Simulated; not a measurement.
The compound is YTlS₂ (space group R-3m, No. 166), taken as the input geometry of an electronic-structure calculation (not necessarily at equilibrium).

```yaml
crystal:
  lattice:
    - [4.01983, 0.00000, 0.00000]
    - [-2.00991, 3.48127, 0.00000]
    - [0.00000, 0.00000, 22.46466]
  atoms:
    - { symbol: Y, position: [0.00000, 0.00000, 0.00000] }
    - { symbol: Tl, position: [0.66667, 0.33333, 0.83333] }
    - { symbol: S, position: [0.00000, 0.00000, 0.73287] }
    - { symbol: S, position: [0.33333, 0.66667, 0.93380] }
    - { symbol: Y, position: [0.66667, 0.33333, 0.33333] }
    - { symbol: Tl, position: [0.33333, 0.66667, 0.16667] }
    - { symbol: S, position: [0.66667, 0.33333, 0.06620] }
    - { symbol: S, position: [0.00000, 0.00000, 0.26713] }
    - { symbol: Y, position: [0.33333, 0.66667, 0.66667] }
    - { symbol: Tl, position: [0.00000, 0.00000, 0.50000] }
    - { symbol: S, position: [0.33333, 0.66667, 0.39953] }
    - { symbol: S, position: [0.66667, 0.33333, 0.60047] }
```

Describe how the polyhedra about Tl are linked (bonds: S–Tl below 3.6 Å).

Tl: TlS6 octahedron, sharing edges with six neighbours.

They form layers of edge-sharing octahedra parallel to (001). Their corner atoms also have Y as close neighbours (those links are not drawn).

Centre to centre across a shared edge: 4.02 Å.

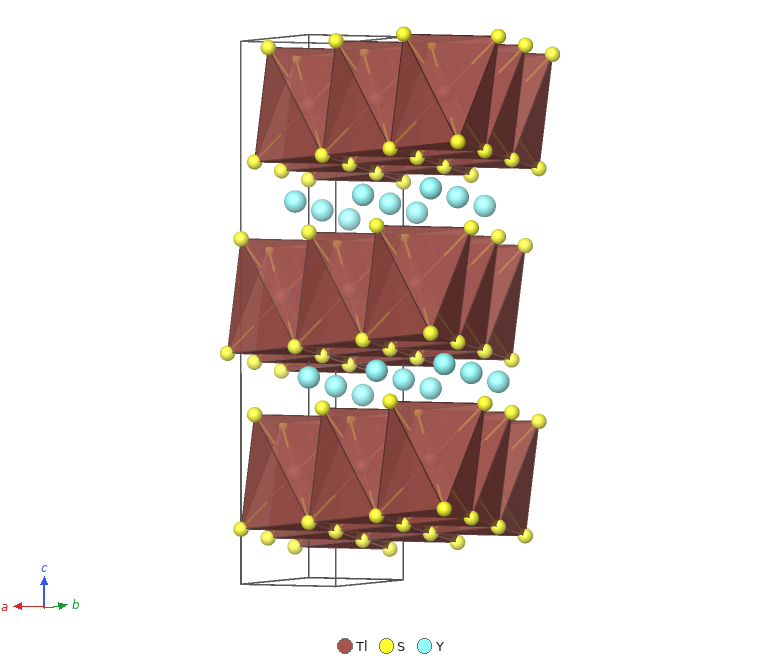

Polyhedra are drawn about Tl (bonds: S–Tl below 3.6 Å); other atoms are plain spheres.

Timing: the PBE+D3(BJ) single point behind this (4 atoms in its input) took 4.6 s of wall time on one thread (processor not recorded). Launch command: `dft run input.yaml --threads 1 --pin off --max-ram 1228MiB --backend cpu --events-out ev --progress --plain --runs-dir out`. The program was a development build.
